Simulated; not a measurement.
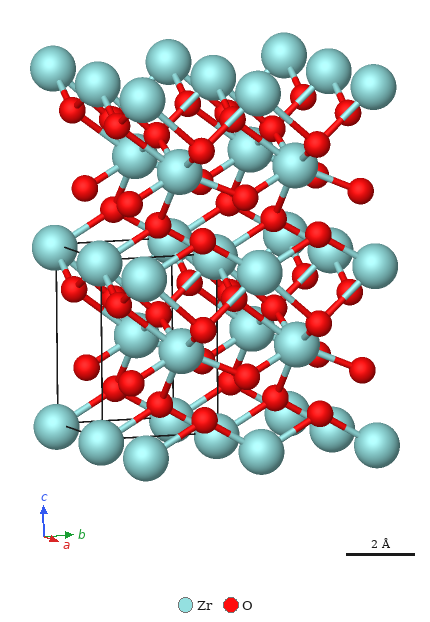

*The starting structure (ball-and-stick view of the cell of the calculation, repeated 2 × 2 × 2, seen slightly off an axis).*

Geometry relaxation of ZrO2 (part 1 of 2)

ZrO2 (P1, 6 atoms in the cell), computed with DFT PBE, scalar-relativistic, plane waves, PAW, no spin polarisation.

The structure derives from an entry of the Crystallography Open Database. It belongs to a series of runs on one base structure; here: all atoms moved at random, sigma 0.1 A a component, cell strained at random, sigma 0.01; relaxed back.

## What the program printed
```
Engine: dft, aarch64-unknown-linux-gnu
Pseudopotentials: kind: paw
Pseudopotential: Zr, paw, valence charge 12, recommended cutoff 420 eV (normal), Zr.paw
Pseudopotential: O, paw, valence charge 6, recommended cutoff 420 eV (normal), O.paw
Functional definition: PBE
  parameter kappa = 0.804
  parameter beta = 0.06672455060314922
  exchange = pbe_x(kappa = kappa, mu = beta*pi^2/3)
  correlation = pbe_c(beta = beta)
Crystal: 6 atoms, lattice volume = 68.855 Å³
Basis set: ecut = 420 eV, 1345 PW (Γ), exchange–correlation on 48×50×72 points (8 copies of the dense FFT grid, shifted against one another)
Bands: 30, of which v1, the nominal top of the filled ones, is band 24 counted from 1 (23 counted from 0)
Symmetry: 1 space group operations
Space group: P1 (ITA 1), of the structure as read, at distance tolerance 4.1e-5 Å
k-points: 76 of 144 (time reversal used)
Non-local potential: Zr, projectors of the file, l = 0: 3, l = 1: 2, l = 2: 2, l = 3: 2
Non-local potential: O, projectors of the file, l = 0: 2, l = 1: 2, l = 2: 1
PAW form: soft (Blöchl's): semilocal exchange-correlation on the pseudo side does not see the compensation charge
PAW one-centre angular grid: Zr, 590 points (default); XC on 64 Gauss nodes
PAW one-centre angular grid: O, 110 points (default); XC on 64 Gauss nodes
Initial density: superposition of atomic densities (neutral atoms: chi_scale 0, normalization atom), corrected by the library's trained network
Initial wavefunctions: pseudopotential atomic-orbital guess
Functional: x = pbe(κ = 0.804, μ = 0.2195149727645171), c = pbe(β = 0.06672455060314922)
SCF iter   1: F=—  HF=-10646.702025 eV  |F-HF|=—  |Δ(HF+E_count)|=         —  Δρ=3.83e-3  dr2=5.02e-3  ethr=1.77e-3  ⟨swp⟩=5.6  Hψ=9610  notcnv=0
preconditioner: auto → Resta (q_TF=auto, 2.569 Å⁻¹)  ε∞=4.1  [insulator: Δε(μ)=3.877 eV  Ē_g=16.756 eV  σ=0.050 eV  W_gap=1.00  n_scr=20 (ndim 8)  ℏωp=29.7 eV  f_vac=0.013  D(μ)=0.00/eV (n_scr^D=0)  ε∞_Penn≈4.1]
SCF iter   2: F=—  HF=-10646.701819 eV  |F-HF|=—  |Δ(HF+E_count)|=   2.06e-4  Δρ=1.97e-3  dr2=8.96e-4  ethr=1.05e-5  ⟨swp⟩=2.0  Hψ=4682  notcnv=0
SCF iter   3: F=—  HF=-10646.702111 eV  |F-HF|=—  |Δ(HF+E_count)|=   2.92e-4  Δρ=9.20e-4  dr2=2.57e-4  ethr=1.87e-6  ⟨swp⟩=2.0  Hψ=3154  notcnv=0
SCF iter   4: F=—  HF=-10646.702262 eV  |F-HF|=—  |Δ(HF+E_count)|=   1.51e-4  Δρ=1.33e-4  dr2=9.30e-6  ethr=5.35e-7  ⟨swp⟩=2.7  Hψ=3761  notcnv=0
SCF iter   5: F=—  HF=-10646.702250 eV  |F-HF|=—  |Δ(HF+E_count)|=   1.18e-5  Δρ=1.04e-4  dr2=5.90e-6  ethr=1.94e-8  ⟨swp⟩=2.0  Hψ=3321  notcnv=0
SCF iter   6: F=—  HF=-10646.702249 eV  |F-HF|=—  |Δ(HF+E_count)|=   7.42e-7  Δρ=1.75e-5  dr2=1.43e-7  ethr=1.23e-8  ⟨swp⟩=2.0  Hψ=3192  notcnv=0
SCF iter   7: F=-10646.702249 eV  HF=-10646.702249 eV  |F-HF|=2.23e-8  |Δ(HF+E_count)|=   1.34e-7  Δρ=9.54e-6  dr2=4.81e-8  ethr=2.08e-10  ⟨swp⟩=7.6  Hψ=8350  notcnv=0
SCF 1 converged in 7 iterations: F = -10646.702249 eV  dr2 = 4.81e-8
  greatest PAW one-centre occupation: 0.995 electrons in one spin orbital (limit 2), on the Zr atom at site 1 (counted from 0), in its partial waves of l = 0
relax step   1: F+E_penalty+E_count = -10646.70224941 eV  Δ(F+E_penalty+E_count) = +0.000e0 eV  max|allowed force component| = 3.266e0 eV/Å  Δτ_max = 0.0000 Å  P = +12.372 GPa  Ω = 68.855 Å³  (7 SCF iters, dr2 threshold 1.00e-7 eV, accepted)
Crystal: 6 atoms, lattice volume = 70.217 Å³
Basis set: ecut = 420 eV, 1357 PW (Γ), exchange–correlation on 48×50×72 points (8 copies of the dense FFT grid, shifted against one another)
Initial density: handed on by an earlier stage of this run
Initial wavefunctions: those handed on with the density
iter 1 solved again at ethr=4.61e-4 eV; its pass at ethr=3.10e-3 eV (dr2=2.21e-1 eV) is discarded
SCF iter   1: F=—  HF=-10647.722390 eV  |F-HF|=—  |Δ(HF+E_count)|=         —  Δρ=1.91e-2  dr2=2.25e-1  ethr=4.61e-4  ⟨swp⟩=1.0  Hψ=13085  notcnv=0
preconditioner: auto → Resta (q_TF=auto, 2.561 Å⁻¹)  ε∞=4.1  [insulator: Δε(μ)=4.125 eV  Ē_g=16.696 eV  σ=0.050 eV  W_gap=1.00  n_scr=20 (ndim 8)  ℏωp=29.4 eV  f_vac=0.020  D(μ)=0.00/eV (n_scr^D=0)  ε∞_Penn≈4.1]
SCF iter   2: F=—  HF=-10647.686314 eV  |F-HF|=—  |Δ(HF+E_count)|=   3.61e-2  Δρ=8.59e-3  dr2=3.69e-2  ethr=4.61e-4  ⟨swp⟩=2.2  Hψ=3604  notcnv=0  defer=1
SCF iter   3: F=—  HF=-10647.682607 eV  |F-HF|=—  |Δ(HF+E_count)|=   3.71e-3  Δρ=4.37e-3  dr2=9.58e-3  ethr=7.69e-5  ⟨swp⟩=2.4  Hψ=3890  notcnv=0  defer=52
SCF iter   4: F=—  HF=-10647.682562 eV  |F-HF|=—  |Δ(HF+E_count)|=   4.43e-5  Δρ=7.45e-4  dr2=3.60e-4  ethr=2.00e-5  ⟨swp⟩=2.0  Hψ=3262  notcnv=0  defer=52
SCF iter   5: F=—  HF=-10647.682880 eV  |F-HF|=—  |Δ(HF+E_count)|=   3.18e-4  Δρ=1.89e-4  dr2=2.13e-5  ethr=7.49e-7  ⟨swp⟩=2.4  Hψ=3590  notcnv=0  defer=52
SCF iter   6: F=—  HF=-10647.682900 eV  |F-HF|=—  |Δ(HF+E_count)|=   1.97e-5  Δρ=1.97e-4  dr2=2.26e-5  ethr=4.45e-8  ⟨swp⟩=2.0  Hψ=3372  notcnv=0  defer=52
SCF iter   7: F=-10647.682896 eV  HF=-10647.682896 eV  |F-HF|=3.04e-8  |Δ(HF+E_count)|=   3.56e-6  Δρ=2.52e-5  dr2=4.01e-7  ethr=1.25e-9  ⟨swp⟩=6.4  Hψ=10801  notcnv=0
SCF 2 converged in 7 iterations: F = -10647.682896 eV  dr2 = 4.01e-7
  greatest PAW one-centre occupation: 0.995 electrons in one spin orbital (limit 2), on the Zr atom at site 0 (counted from 0), in its partial waves of l = 0
relax step   2: F+E_penalty+E_count = -10647.68289614 eV  Δ(F+E_penalty+E_count) = -9.806e-1 eV  max|allowed force component| = 1.214e0 eV/Å  Δτ_max = 0.1948 Å  P = +2.197 GPa  Ω = 70.217 Å³  energy of the carried Pulay correction = -6.175e-3 eV  (7 SCF iters, dr2 threshold 6.00e-7 eV, accepted)
Crystal: 6 atoms, lattice volume = 69.565 Å³
Basis set: ecut = 420 eV, 1353 PW (Γ), exchange–correlation on 48×50×72 points (8 copies of the dense FFT grid, shifted against one another)
iter 1 solved again at ethr=1.55e-4 eV; its pass at ethr=3.10e-3 eV (dr2=7.44e-2 eV) is discarded
SCF iter   1: F=—  HF=-10647.854983 eV  |F-HF|=—  |Δ(HF+E_count)|=         —  Δρ=1.14e-2  dr2=7.83e-2  ethr=1.55e-4  ⟨swp⟩=1.0  Hψ=12647  notcnv=0
preconditioner: auto → Resta (q_TF=auto, 2.565 Å⁻¹)  ε∞=4.1  [insulator: Δε(μ)=4.126 eV  Ē_g=16.650 eV  σ=0.050 eV  W_gap=1.00  n_scr=20 (ndim 8)  ℏωp=29.5 eV  f_vac=0.017  D(μ)=0.00/eV (n_scr^D=0)  ε∞_Penn≈4.1]
SCF iter   2: F=—  HF=-10647.843080 eV  |F-HF|=—  |Δ(HF+E_count)|=   1.19e-2  Δρ=6.62e-3  dr2=2.27e-2  ethr=1.55e-4  ⟨swp⟩=2.2  Hψ=3434  notcnv=0
SCF iter   3: F=—  HF=-10647.841378 eV  |F-HF|=—  |Δ(HF+E_count)|=   1.70e-3  Δρ=3.84e-3  dr2=8.87e-3  ethr=4.72e-5  ⟨swp⟩=2.0  Hψ=3855  notcnv=0
SCF iter   4: F=—  HF=-10647.839639 eV  |F-HF|=—  |Δ(HF+E_count)|=   1.74e-3  Δρ=5.06e-4  dr2=1.17e-4  ethr=1.85e-5  ⟨swp⟩=2.0  Hψ=3256  notcnv=0
SCF iter   5: F=—  HF=-10647.839703 eV  |F-HF|=—  |Δ(HF+E_count)|=   6.37e-5  Δρ=2.36e-4  dr2=3.22e-5  ethr=2.43e-7  ⟨swp⟩=2.0  Hψ=3488  notcnv=0
SCF iter   6: F=—  HF=-10647.839701 eV  |F-HF|=—  |Δ(HF+E_count)|=   1.90e-6  Δρ=7.66e-5  dr2=3.67e-6  ethr=6.70e-8  ⟨swp⟩=2.0  Hψ=3428  notcnv=0
SCF iter   7: F=-10647.839704 eV  HF=-10647.839703 eV  |F-HF|=2.73e-7  |Δ(HF+E_count)|=   1.98e-6  Δρ=1.90e-5  dr2=2.80e-7  ethr=1.25e-9  ⟨swp⟩=5.3  Hψ=9726  notcnv=0
SCF 3 converged in 7 iterations: F = -10647.839704 eV  dr2 = 2.80e-7
relax step   3: F+E_penalty+E_count = -10647.83970358 eV  Δ(F+E_penalty+E_count) = -1.568e-1 eV  max|allowed force component| = 4.211e-2 eV/Å  Δτ_max = 0.1372 Å  P = -0.850 GPa  Ω = 69.565 Å³  energy of the carried Pulay correction = -3.234e-3 eV  (7 SCF iters, dr2 threshold 6.00e-7 eV, accepted)
Crystal: 6 atoms, lattice volume = 69.078 Å³
Basis set: ecut = 420 eV, 1347 PW (Γ), exchange–correlation on 48×50×72 points (8 copies of the dense FFT grid, shifted against one another)
iter 1 solved again at ethr=8.61e-6 eV; its pass at ethr=3.10e-3 eV (dr2=4.13e-3 eV) is discarded
SCF iter   1: F=—  HF=-10647.844405 eV  |F-HF|=—  |Δ(HF+E_count)|=         —  Δρ=3.36e-3  dr2=4.27e-3  ethr=8.61e-6  ⟨swp⟩=1.6  Hψ=12148  notcnv=0
preconditioner: auto → Resta (q_TF=auto, 2.568 Å⁻¹)  ε∞=4.2  [insulator: Δε(μ)=4.080 eV  Ē_g=16.666 eV  σ=0.050 eV  W_gap=1.00  n_scr=20 (ndim 8)  ℏωp=29.6 eV  f_vac=0.018  D(μ)=0.00/eV (n_scr^D=0)  ε∞_Penn≈4.2]
SCF iter   2: F=—  HF=-10647.843922 eV  |F-HF|=—  |Δ(HF+E_count)|=   4.82e-4  Δρ=1.80e-3  dr2=1.27e-3  ethr=8.61e-6  ⟨swp⟩=2.1  Hψ=3409  notcnv=0
SCF iter   3: F=—  HF=-10647.843939 eV  |F-HF|=—  |Δ(HF+E_count)|=   1.68e-5  Δρ=8.52e-4  dr2=4.17e-4  ethr=2.64e-6  ⟨swp⟩=2.0  Hψ=3172  notcnv=0
SCF iter   4: F=—  HF=-10647.843844 eV  |F-HF|=—  |Δ(HF+E_count)|=   9.51e-5  Δρ=1.46e-4  dr2=1.16e-5  ethr=8.68e-7  ⟨swp⟩=2.0  Hψ=3276  notcnv=0
SCF iter   5: F=—  HF=-10647.843851 eV  |F-HF|=—  |Δ(HF+E_count)|=   6.83e-6  Δρ=4.36e-5  dr2=1.10e-6  ethr=2.41e-8  ⟨swp⟩=2.1  Hψ=3342  notcnv=0
SCF iter   6: F=—  HF=-10647.843852 eV  |F-HF|=—  |Δ(HF+E_count)|=   5.91e-7  Δρ=3.69e-5  dr2=7.93e-7  ethr=1.25e-9  ⟨swp⟩=5.6  Hψ=9205  notcnv=0
SCF iter   7: F=-10647.843851 eV  HF=-10647.843851 eV  |F-HF|=5.20e-9  |Δ(HF+E_count)|=   5.70e-8  Δρ=7.31e-6  dr2=3.42e-8  ethr=1.25e-9  ⟨swp⟩=4.1  Hψ=6786  notcnv=0
SCF 4 converged in 7 iterations: F = -10647.843851 eV  dr2 = 3.42e-8
relax step   4: F+E_penalty+E_count = -10647.84385148 eV  Δ(F+E_penalty+E_count) = -4.148e-3 eV  max|allowed force component| = 1.628e-2 eV/Å  Δτ_max = 0.0271 Å  P = +0.657 GPa  Ω = 69.078 Å³  energy of the carried Pulay correction = -1.020e-3 eV  (7 SCF iters, dr2 threshold 6.00e-7 eV, accepted)
Crystal: 6 atoms, lattice volume = 69.248 Å³
Basis set: ecut = 420 eV, 1349 PW (Γ), exchange–correlation on 48×50×72 points (8 copies of the dense FFT grid, shifted against one another)
iter 1 solved again at ethr=1.37e-6 eV; its pass at ethr=3.10e-3 eV (dr2=6.57e-4 eV) is discarded
SCF iter   1: F=—  HF=-10647.843733 eV  |F-HF|=—  |Δ(HF+E_count)|=         —  Δρ=1.24e-3  dr2=6.57e-4  ethr=1.37e-6  ⟨swp⟩=2.1  Hψ=11851  notcnv=0
preconditioner: auto → Resta (q_TF=auto, 2.567 Å⁻¹)  ε∞=4.2  [insulator: Δε(μ)=4.054 eV  Ē_g=16.642 eV  σ=0.050 eV  W_gap=1.00  n_scr=20 (ndim 8)  ℏωp=29.6 eV  f_vac=0.019  D(μ)=0.00/eV (n_scr^D=0)  ε∞_Penn≈4.2]
SCF iter   2: F=—  HF=-10647.843629 eV  |F-HF|=—  |Δ(HF+E_count)|=   1.04e-4  Δρ=6.57e-4  dr2=1.89e-4  ethr=1.37e-6  ⟨swp⟩=2.0  Hψ=3407  notcnv=0
SCF iter   3: F=—  HF=-10647.843588 eV  |F-HF|=—  |Δ(HF+E_count)|=   4.17e-5  Δρ=2.86e-4  dr2=4.71e-5  ethr=3.95e-7  ⟨swp⟩=2.0  Hψ=3207  notcnv=0
SCF iter   4: F=—  HF=-10647.843579 eV  |F-HF|=—  |Δ(HF+E_count)|=   8.86e-6  Δρ=5.63e-5  dr2=1.58e-6  ethr=9.82e-8  ⟨swp⟩=2.0  Hψ=3361  notcnv=0
SCF iter   5: F=-10647.843579 eV  HF=-10647.843579 eV  |F-HF|=3.84e-8  |Δ(HF+E_count)|=   7.58e-7  Δρ=1.28e-5  dr2=9.32e-8  ethr=1.25e-9  ⟨swp⟩=5.1  Hψ=9692  notcnv=0
SCF 5 converged in 5 iterations: F = -10647.843579 eV  dr2 = 9.32e-8
relax step   5: F+E_penalty+E_count = -10647.84357945 eV  Δ(F+E_penalty+E_count) = +2.720e-4 eV  max|allowed force component| = 8.716e-3 eV/Å  Δτ_max = 0.0086 Å  P = -0.054 GPa  Ω = 69.248 Å³  energy of the carried Pulay correction = -1.793e-3 eV  (5 SCF iters, dr2 threshold 6.00e-7 eV, accepted)
Crystal: 6 atoms, lattice volume = 69.266 Å³
iter 1 solved again at ethr=2.99e-7 eV; its pass at ethr=3.10e-3 eV (dr2=1.44e-4 eV) is discarded
SCF iter   1: F=—  HF=-10647.843599 eV  |F-HF|=—  |Δ(HF+E_count)|=         —  Δρ=5.81e-4  dr2=1.48e-4  ethr=2.99e-7  ⟨swp⟩=2.1  Hψ=11605  notcnv=0
preconditioner: auto → Resta (q_TF=auto, 2.567 Å⁻¹)  ε∞=4.2  [insulator: Δε(μ)=4.057 eV  Ē_g=16.644 eV  σ=0.050 eV  W_gap=1.00  n_scr=20 (ndim 8)  ℏωp=29.6 eV  f_vac=0.019  D(μ)=0.00/eV (n_scr^D=0)  ε∞_Penn≈4.2]
SCF iter   2: F=—  HF=-10647.843578 eV  |F-HF|=—  |Δ(HF+E_count)|=   2.18e-5  Δρ=3.19e-4  dr2=4.35e-5  ethr=2.99e-7  ⟨swp⟩=2.0  Hψ=3511  notcnv=0
SCF iter   3: F=—  HF=-10647.843553 eV  |F-HF|=—  |Δ(HF+E_count)|=   2.46e-5  Δρ=1.08e-4  dr2=6.61e-6  ethr=9.07e-8  ⟨swp⟩=2.0  Hψ=3191  notcnv=0
SCF iter   4: F=—  HF=-10647.843553 eV  |F-HF|=—  |Δ(HF+E_count)|=   3.17e-7  Δρ=2.52e-5  dr2=3.36e-7  ethr=1.38e-8  ⟨swp⟩=2.0  Hψ=3367  notcnv=0
SCF iter   5: F=-10647.843553 eV  HF=-10647.843553 eV  |F-HF|=1.47e-8  |Δ(HF+E_count)|=   1.13e-7  Δρ=5.54e-6  dr2=1.70e-8  ethr=6.03e-11  ⟨swp⟩=3.1  Hψ=9232  notcnv=0
SCF 6 converged in 5 iterations: F = -10647.843553 eV  dr2 = 1.70e-8
relax step   6: F+E_penalty+E_count = -10647.84355290 eV  Δ(F+E_penalty+E_count) = +2.655e-5 eV  max|allowed force component| = 8.628e-4 eV/Å  Δτ_max = 0.0042 Å  P = -0.000 GPa  Ω = 69.266 Å³  energy of the carried Pulay correction = -1.876e-3 eV  (5 SCF iters, dr2 threshold 2.90e-8 eV, accepted)
Basis set: ecut = 420 eV, 1353 PW (Γ), exchange–correlation on 50×50×72 points (8 copies of the dense FFT grid, shifted against one another)
Initial wavefunctions: pseudopotential atomic-orbital guess (no wavefunctions were taken with the density)
iter 1 solved again at ethr=8.63e-9 eV; its pass at ethr=3.10e-3 eV (dr2=4.14e-6 eV) is discarded
SCF iter   1: F=—  HF=-10647.846730 eV  |F-HF|=—  |Δ(HF+E_count)|=         —  Δρ=2.18e-4  dr2=3.33e-6  ethr=8.63e-9  ⟨swp⟩=3.1  Hψ=16306  notcnv=0
preconditioner: auto → Resta (q_TF=auto, 2.567 Å⁻¹)  ε∞=4.2  [insulator: Δε(μ)=4.060 eV  Ē_g=16.645 eV  σ=0.050 eV  W_gap=1.00  n_scr=20 (ndim 8)  ℏωp=29.6 eV  f_vac=0.019  D(μ)=0.00/eV (n_scr^D=0)  ε∞_Penn≈4.2]
SCF iter   2: F=—  HF=-10647.846681 eV  |F-HF|=—  |Δ(HF+E_count)|=   4.92e-5  Δρ=1.11e-4  dr2=9.19e-7  ethr=6.93e-9  ⟨swp⟩=2.0  Hψ=3248  notcnv=0
SCF iter   3: F=—  HF=-10647.846704 eV  |F-HF|=—  |Δ(HF+E_count)|=   2.32e-5  Δρ=2.92e-5  dr2=2.77e-7  ethr=1.92e-9  ⟨swp⟩=2.0  Hψ=3493  notcnv=0
SCF iter   4: F=—  HF=-10647.846704 eV  |F-HF|=—  |Δ(HF+E_count)|=   5.23e-7  Δρ=2.59e-6  dr2=1.90e-9  ethr=5.78e-10  ⟨swp⟩=2.0  Hψ=3417  notcnv=0
SCF iter   5: F=-10647.846704 eV  HF=-10647.846704 eV  |F-HF|=8.19e-11  |Δ(HF+E_count)|=   4.67e-9  Δρ=6.68e-7  dr2=2.35e-10  ethr=1.00e-12  ⟨swp⟩=5.0  Hψ=8464  notcnv=0
SCF 7 converged in 5 iterations: F = -10647.846704 eV  dr2 = 2.35e-10
relax step   7: F+E_penalty+E_count = -10647.84670433 eV  Δ(F+E_penalty+E_count) = -3.151e-3 eV  max|allowed force component| = 2.491e-3 eV/Å  Δτ_max = 0.0000 Å  P = +0.069 GPa  Ω = 69.266 Å³  stress off target by 2.70e-1 GPa  SCF on the basis re-selected at this cell (its energy is not comparable with the rows above)  (5 SCF iters)
basis re-selected at this cell: Δ(F+E_penalty+E_count) = -3.151e-3 eV, ΔP = +0.069 GPa vs the last step (what re-selecting the basis moved, of the pressure what is left beyond the Pulay correction that the steps carried, after the strain that the cell walked since its last selection, with what the two solves' SCF thresholds leave and, on support functions, any second-order correction that the steps lacked; it is no measure of the basis error at this ecutwfc). The dense FFT grid was sized anew with the basis: this SCF ran on 25×25×36 points, the steps before it on 24×25×36, so part of this shift can come from that change (see relax.cell in the input reference). This SCF's stress stands 2.70e-1 GPa from its target on what of the cell is left free (relax.cell.stress_tol is 1.00e-1 GPa) and its largest allowed force component is 2.49e-3 eV/Å (relax.f_tol is 1.00e-2 eV/Å): not within both, so this SCF does not close the relaxation
Crystal: 6 atoms, lattice volume = 69.273 Å³
Basis set: ecut = 420 eV, 1345 PW (Γ), exchange–correlation on 50×50×72 points (8 copies of the dense FFT grid, shifted against one another)
iter 1 solved again at ethr=1.10e-6 eV; its pass at ethr=3.10e-3 eV (dr2=5.27e-4 eV) is discarded
SCF iter   1: F=—  HF=-10647.847134 eV  |F-HF|=—  |Δ(HF+E_count)|=         —  Δρ=1.06e-3  dr2=5.64e-4  ethr=1.10e-6  ⟨swp⟩=2.3  Hψ=11846  notcnv=0
preconditioner: auto → Resta (q_TF=auto, 2.566 Å⁻¹)  ε∞=4.2  [insulator: Δε(μ)=4.056 eV  Ē_g=16.643 eV  σ=0.050 eV  W_gap=1.00  n_scr=20 (ndim 8)  ℏωp=29.6 eV  f_vac=0.019  D(μ)=0.00/eV (n_scr^D=0)  ε∞_Penn≈4.2]
SCF iter   2: F=—  HF=-10647.847012 eV  |F-HF|=—  |Δ(HF+E_count)|=   1.21e-4  Δρ=5.50e-4  dr2=1.46e-4  ethr=1.10e-6  ⟨swp⟩=2.2  Hψ=3954  notcnv=0
SCF iter   3: F=—  HF=-10647.846861 eV  |F-HF|=—  |Δ(HF+E_count)|=   1.51e-4  Δρ=5.41e-5  dr2=1.47e-6  ethr=3.04e-7  ⟨swp⟩=2.0  Hψ=3432  notcnv=0
SCF iter   4: F=—  HF=-10647.846861 eV  |F-HF|=—  |Δ(HF+E_count)|=   3.50e-7  Δρ=2.42e-5  dr2=2.95e-7  ethr=3.80e-10  ⟨swp⟩=6.4  Hψ=10165  notcnv=0
SCF iter   5: F=-10647.846861 eV  HF=-10647.846861 eV  |F-HF|=1.50e-8  |Δ(HF+E_count)|=   3.43e-8  Δρ=9.62e-6  dr2=4.13e-8  ethr=3.80e-10  ⟨swp⟩=4.0  Hψ=7132  notcnv=0
SCF 8 converged in 5 iterations: F = -10647.846861 eV  dr2 = 4.13e-8
relax step   8: F+E_penalty+E_count = -10647.84686105 eV  Δ(F+E_penalty+E_count) = -1.567e-4 eV  max|allowed force component| = 7.062e-4 eV/Å  Δτ_max = 0.0080 Å  P = -0.000 GPa  Ω = 69.273 Å³  energy of the carried Pulay correction = -2.676e-5 eV  (5 SCF iters, dr2 threshold 1.82e-7 eV, accepted)
iter 1 solved again at ethr=3.68e-9 eV; its pass at ethr=3.10e-3 eV (dr2=1.77e-6 eV) is discarded
SCF iter   1: F=—  HF=-10647.847180 eV  |F-HF|=—  |Δ(HF+E_count)|=         —  Δρ=5.08e-5  dr2=1.21e-7  ethr=3.68e-9  ⟨swp⟩=3.9  Hψ=16672  notcnv=0
SCF iter   2: F=—  HF=-10647.847070 eV  |F-HF|=—  |Δ(HF+E_count)|=   1.10e-4  Δρ=2.59e-5  dr2=3.12e-8  ethr=2.53e-10  ⟨swp⟩=2.0  Hψ=3952  notcnv=0
SCF iter   3: F=—  HF=-10647.847073 eV  |F-HF|=—  |Δ(HF+E_count)|=   3.23e-6  Δρ=3.69e-6  dr2=4.80e-9  ethr=6.50e-11  ⟨swp⟩=2.0  Hψ=3496  notcnv=0
SCF iter   4: F=—  HF=-10647.847073 eV  |F-HF|=—  |Δ(HF+E_count)|=   1.86e-8  Δρ=1.16e-6  dr2=5.53e-10  ethr=1.00e-11  ⟨swp⟩=2.0  Hψ=3421  notcnv=0
SCF iter   5: F=-10647.847073 eV  HF=-10647.847073 eV  |F-HF|=2.58e-10  |Δ(HF+E_count)|=  5.82e-11  Δρ=5.02e-7  dr2=7.71e-11  ethr=1.00e-12  ⟨swp⟩=4.1  Hψ=7098  notcnv=0
SCF 9 converged in 5 iterations: F = -10647.847073 eV  dr2 = 7.71e-11
relax step   9: F+E_penalty+E_count = -10647.84707334 eV  Δ(F+E_penalty+E_count) = -2.123e-4 eV  max|allowed force component| = 5.507e-4 eV/Å  Δτ_max = 0.0000 Å  P = +0.001 GPa  Ω = 69.273 Å³  stress off target by 4.88e-2 GPa  SCF on the basis re-selected at this cell (its energy is not comparable with the rows above)  (5 SCF iters)
```

Timing: the PBE cell relaxation behind this (6 atoms in its input) took 2.3 min on one thread of Arm Neoverse V2, with a peak memory of 0.39 GiB. The command was `dft run input.yaml --threads 1 --pin off --max-ram 2560MiB --backend cpu --events-out ev --progress --plain --runs-dir out`. The host was shared, and the program was a development build.
